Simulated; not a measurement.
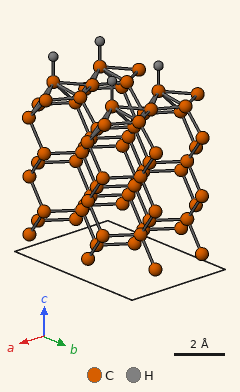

This is the input geometry for a constrained relaxation of a slab of composition HC₁₃ (cut from the Fd-3m phase). Style: ball-and-stick. Shown: the 2 × 2 repeat of the cell, outlined in the plane, without the vacuum, from a free direction.

Case: CH put at a hollow C-C-C site. The slab is the (1 1 0) face of C with CH on it. 6 atoms are held fixed.

The calculation used DFT PBEsol, scalar-relativistic, plane waves, PAW.

Input file:
```yaml
crystal:
  lattice:
    - [2.5129226041, 0.0, 0.0]
    - [0.0, 3.5538092279, 0.0]
    - [0.0, 0.0, 26.3823065103]
  atoms:
    - { symbol: C, position: [0.5, 0.0, 0.3221856283] }
    - { symbol: C, position: [0.0, 0.25, 0.3221856283] }
    - { symbol: C, position: [0.0, 0.5, 0.3698107782] }
    - { symbol: C, position: [0.5, 0.75, 0.3698107782] }
    - { symbol: C, position: [0.5, 0.0, 0.4174359281] }
    - { symbol: C, position: [0.0, 0.25, 0.4174359281] }
    - { symbol: C, position: [0.0, 0.5012213661, 0.4648500534] }
    - { symbol: C, position: [0.5, 0.7487786339, 0.4648500534] }
    - { symbol: C, position: [0.5, 0.0097937658, 0.5137244335] }
    - { symbol: C, position: [0.0, 0.2402062342, 0.5137244335] }
    - { symbol: C, position: [0.0, 0.5296167303, 0.5536885515] }
    - { symbol: C, position: [0.5, 0.7203832697, 0.5536885515] }
    - { symbol: C, position: [0.5, 0.2598722434, 0.560511306], spin: 1.0 }
    - { symbol: H, position: [0.5, 0.2598722434, 0.6022059167] }
basis:
  ecutwfc: 420
kpoints:
  mp_grid: { grid: [11, 8, 1] }
hamiltonian:
  xc: pbesol
scf:
  occupations: { method: gaussian, width: 0.05 }
output:
  forces: true
  eigenvalues: true
  populations: true
  write_density: true
  write_potential: true
  elf: true
  volumetric_format: npy
magnetization:
  spin_polarized: true
relax:
  adjacent_minimum: "off"
  f_tol: 0.03
  max_steps: 70
  constraints: [{ sites: [0, 1, 2, 3, 4, 5] }]
efield:
  axis: 3
  dipole_correction: true
  ramp_width: 0.04
```

Command:
```bash
dft run input.yaml --threads 1 --pin off --max-ram 3072MiB --backend cpu --events-out ev --progress --plain --runs-dir out
```

Q: Predict the outcome.

A: The energy falls by 10.497 eV per cell of the calculation in 9 accepted moves (10 points after the start). The largest force component left free by the constraints goes from 12 to 0.027 eV/Å. 1 step only repeated the SCF at the same geometry. The largest moves, 0.85 Å, are those of C13 and H14. C13 goes at 15° to the normal (+c side). By element the largest moves are C 0.85 Å, H 0.85 Å. The lattice vectors keep their values. Among the contacts that change: C9–C13 1.521 → 2.238 Å, C12–C13 1.646 → 2.348 Å, C10–C13 1.763 → 2.453 Å, C11–C12 1.428 → 1.900 Å. New near contacts form: C12–C13 (another periodic image) (1.93 → 1.52 Å). Near contacts open: C11–C12 (1.43 → 1.90 Å), C12–C13 (1.65 → 2.35 Å), C9–C13 (1.52 → 2.24 Å). Bond angles that change, for instance: C10–C11–C13 70.1° → 99.7°, C7–C10–C11 100.0° → 121.4°, C8–C9–C12 100.0° → 119.4°. The program noted that the starting moments weren't kept. The run took about 9 core-minutes on a shared host.

After the run, drawn alike:

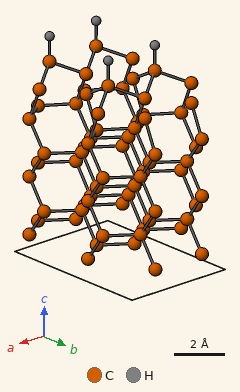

Limits of the set-up: the periodic images lie only 2.5 Å apart, so the values are limited by the cell's size.
